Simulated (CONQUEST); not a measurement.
## YGa2: 7 runs along one coordinate

System: YGa2 (P6/mmm, 6 atoms in the cell).
Method: Kohn-Sham DFT of a periodic cell, PBE, PseudoDojo NC PBE, no spin polarisation (CONQUEST 1.3).

The 7 runs differ only in the geometry, by an even scaling of the cell at fixed fractional positions. The structure derives from an entry of the Crystallography Open Database.

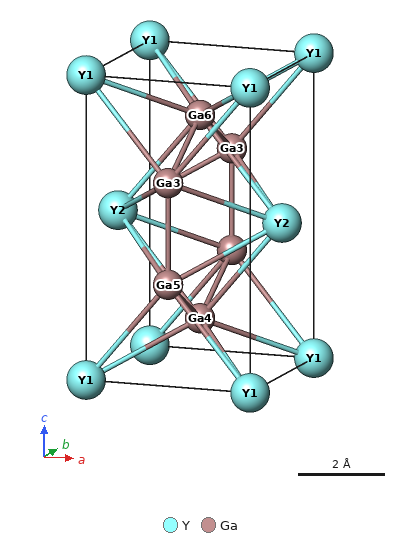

Figure 1. The structure of run 4 (ball-and-stick view of the cell of the calculation, seen slightly off an axis; atoms are numbered from 1 in the order of the input).

**Input of run 4**
```
IO.Title YGa2
IO.Coordinates coords.dat
IO.FractionalAtomicCoords T
IO.Iprint 2
IO.Iprint_init 1
General.NumberOfSpecies 2
General.PseudopotentialType hamann
AtomMove.TypeOfRun static
AtomMove.FullStress T
Grid.PointsAlongX 40
Grid.PointsAlongY 40
Grid.PointsAlongZ 72
DM.SolutionMethod diagon
Diag.MPMesh T
Diag.GammaCentred T
Diag.MPMeshX 7
Diag.MPMeshY 6
Diag.MPMeshZ 4
Diag.kT 0.00183747
minE.SCTolerance 1e-6
SC.MaxIters 100
IO.AtomChargeOutput T
%block ChemicalSpeciesLabel
1 88.910 Y
2 69.720 Ga
%endblock
```

Command:
```bash
OMP_NUM_THREADS=1 Conquest
```

Lattice vectors (Å) and fractional positions of run 4:
```
   4.111000    0.000000    0.000000
   0.000000    4.217000    0.000000
   0.000000    0.000000    7.304058
Y   0.000000  0.000000  0.000000
Y   0.000000  0.500000  0.500000
Ga  0.500000  0.000000  0.666667
Ga  0.500000  0.500000  0.166667
Ga  0.500000  0.000000  0.333333
Ga  0.500000  0.500000  0.833333
```

Run 5 has the same physical settings and fractional positions; its lattice vectors (Å) are:
```
   4.138226    0.000000    0.000000
   0.000000    4.244928    0.000000
   0.000000    0.000000    7.352431
```

**Results, with one run withheld**

```csv
run,volume per atom (Å³),"free energy per atom, from the lowest run given (meV)",pressure (GPa)
1,19.838,23.56,5.99
2,20.260,10.11,4.15
3,20.682,2.38,1.90
4,21.104,0.00,0.02
5,21.526,?,?
6,21.948,5.94,−2.19
7,22.370,13.87,−3.82
```

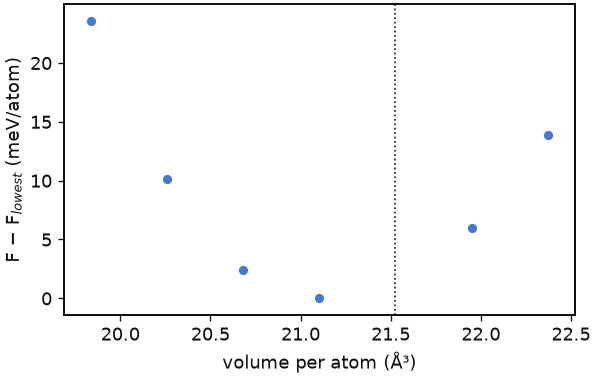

Figure 2. Free energy per atom of the runs given; the dotted line marks run 5.

Estimate the energy of run 5 from the others.

A cubic polynomial in V^(−2/3) (the Birch–Murnaghan form), fitted to the 6 runs given, misses them by at most 0.20 meV per atom. With x = V^(−2/3) − 0.13137 Å⁻², it reads F = 0.050911 + 878.77 x + 6.8472e+05 x² + 9.7514e+06 x³ (meV per atom). At run 5 it gives 1.21 meV per atom, and the run itself gives 1.66. The slope of the fit gives a pressure −dF/dV of −1.23 GPa there, and the run prints −1.18 GPa. The fit has its minimum at 21.159 Å³ per atom, where V d²F/dV² gives 76.6 GPa. Cell shape and fractional positions are held, so this is the stiffness under even scaling; the relaxed bulk modulus wasn't computed.

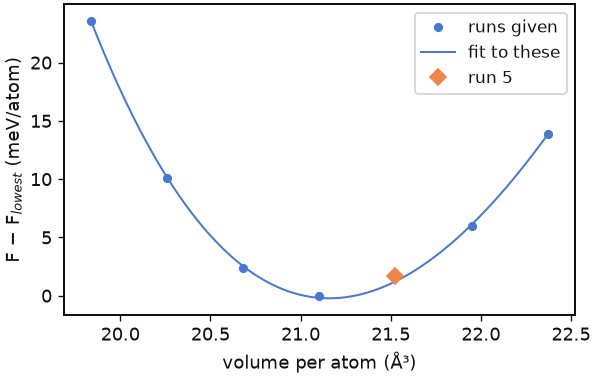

Figure 3. The fit and the withheld run.

**Some lines of the output (run 5)**
```
[...]
          DFT Total Energy                 :      -387.548842457365879 Ha
          Free Energy (E-TS)               :      -387.570332195592641 Ha
          DFT Total Energy                 :      -387.566947412303648 Ha
          Free Energy (E-TS)               :      -387.568818333691581 Ha
          DFT Total Energy                 :      -387.567894523045027 Ha
          Free Energy (E-TS)               :      -387.568861141364778 Ha
          DFT Total Energy                 :      -387.567899721478341 Ha
          Free Energy (E-TS)               :      -387.568855513959761 Ha
          DFT Total Energy                 :      -387.567914109330445 Ha
          Free Energy (E-TS)               :      -387.568855423644834 Ha
          DFT Total Energy                 :      -387.567913953213008 Ha
      | Free Energy as E-TS      =      -387.568855423644834 Ha
      |* DFT total energy        =      -387.567913953213008 Ha
    force: Average pressure:     -1.18498986 GPa
```

Notes: With a small basis of atomic orbitals these values can differ much from converged plane-wave results.

Cost: 7 timed runs behind this (PBE equation of state) needed 2.1 to 2.6 min of wall time each (median 2.3 min), on one thread of Intel Xeon Platinum 8488C (Sapphire Rapids). The hosts were shared with other jobs.
